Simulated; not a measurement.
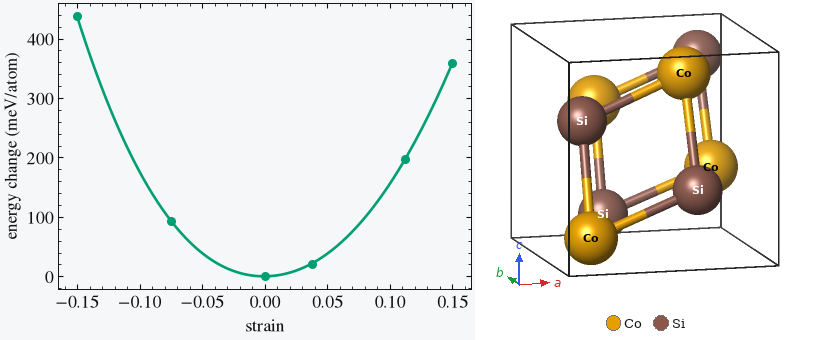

**Figure.** Energy change against strain for CoSi, space group P2_13 (No. 198). The cell is drawn beside the plot.

The energy rises on both sides of the starting structure, which is therefore the lowest of these points. The energy change is 438 meV/atom at strain −0.1500 and 359 meV/atom at 0.1500; the lowest computed point is at strain 0.0000 (0 meV/atom).

Method: homogeneous strain of a crystal along one Voigt pattern with engineering shear, fractional coordinates fixed, by plane-wave density functional theory with PAW datasets, free energies less that of the undisturbed cell; scalar-relativistic. Level: PBE, no spin polarisation.

wave cutoff 420 eV; k mesh 10×10×10; occupations Gaussian; smearing width 0.15 eV; k shift (0, 0, 0) (mesh steps); start relaxed; strain pattern (1, -1, 0, 0, 0, 0) (xx yy zz yz xz xy with engineering shear).

The given structure:
```yaml
crystal:
  lattice:
    - [4.43085, 0.00000, 0.00000]
    - [0.00000, 4.43085, 0.00000]
    - [0.00000, 0.00000, 4.43085]
  atoms:
    - { symbol: Co, position: [0.14502, 0.14502, 0.14502] }
    - { symbol: Co, position: [0.35498, 0.85498, 0.64502] }
    - { symbol: Co, position: [0.64502, 0.35498, 0.85498] }
    - { symbol: Co, position: [0.85498, 0.64502, 0.35498] }
    - { symbol: Si, position: [0.84316, 0.84316, 0.84316] }
    - { symbol: Si, position: [0.65684, 0.15684, 0.34316] }
    - { symbol: Si, position: [0.34316, 0.65684, 0.15684] }
    - { symbol: Si, position: [0.15684, 0.34316, 0.65684] }
```

Note: no spin polarisation, a magnetic state may lie lower.

Time and hardware: 6 of the runs behind this (PBE single point; inputs of 8 atoms) took 16 to 39 s of wall time each (median 36 s), on 2 threads of Intel Xeon Platinum 8259CL (Skylake/Cascade Lake). Launch command: `dft run input.yaml --threads 2 --pin off --max-ram 5120MiB --backend cpu --events-out ev --progress --plain --runs-dir out`. The hosts were shared, so the times are rough. The program was a development build.
